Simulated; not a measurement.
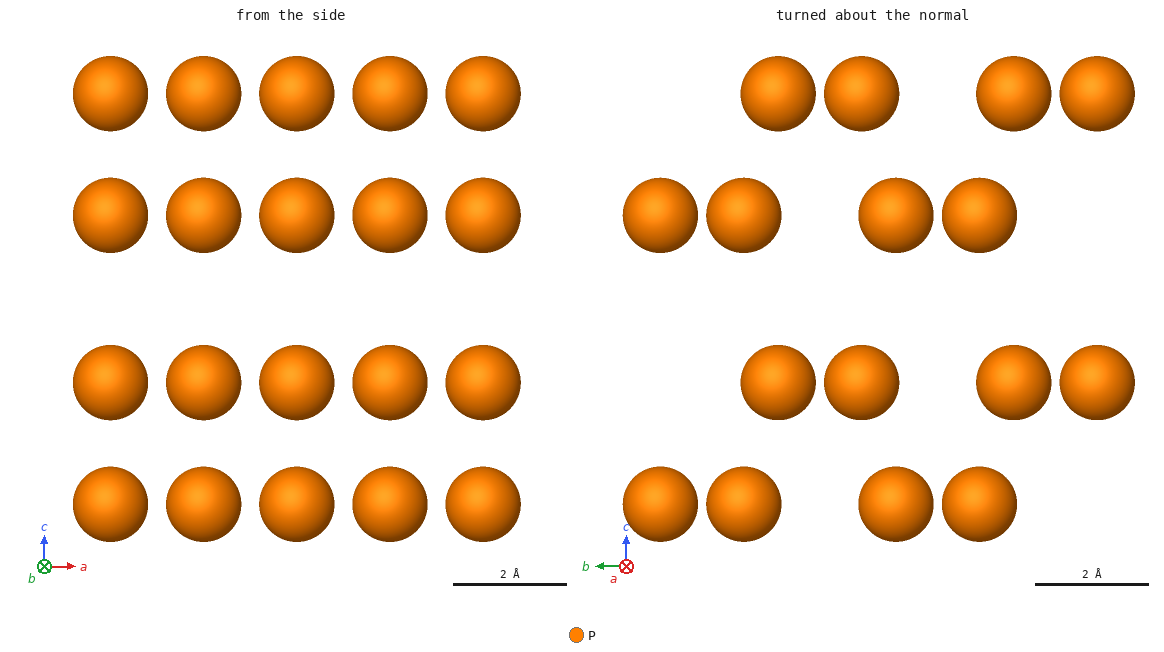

A spheres-only picture of a periodic slab, seen from the side and turned about the normal. The surface normal points up in side views; the vacuum is left out. 2×2 cells are drawn in the plane, with atoms at the edges repeated.

The cell holds 8 P.

Q: Read the thickness off the scale bar.

A: About 7 Å from the lowest to the highest atom.

Q: Write the layer sequence, upper face first.

A: Four planes: P / P / P / P.

Its origin is a structure as deposited in the Crystallography Open Database. The crystal was then opened or pressed together across a cut. It went into a calculation with the program.

The PBEsol single point behind this (8 atoms in its input) took 36 s of wall time on 2 threads of Intel Xeon at 2.7 GHz, with a peak memory of 0.82 GiB. The host was shared with other jobs. The program was a development build.
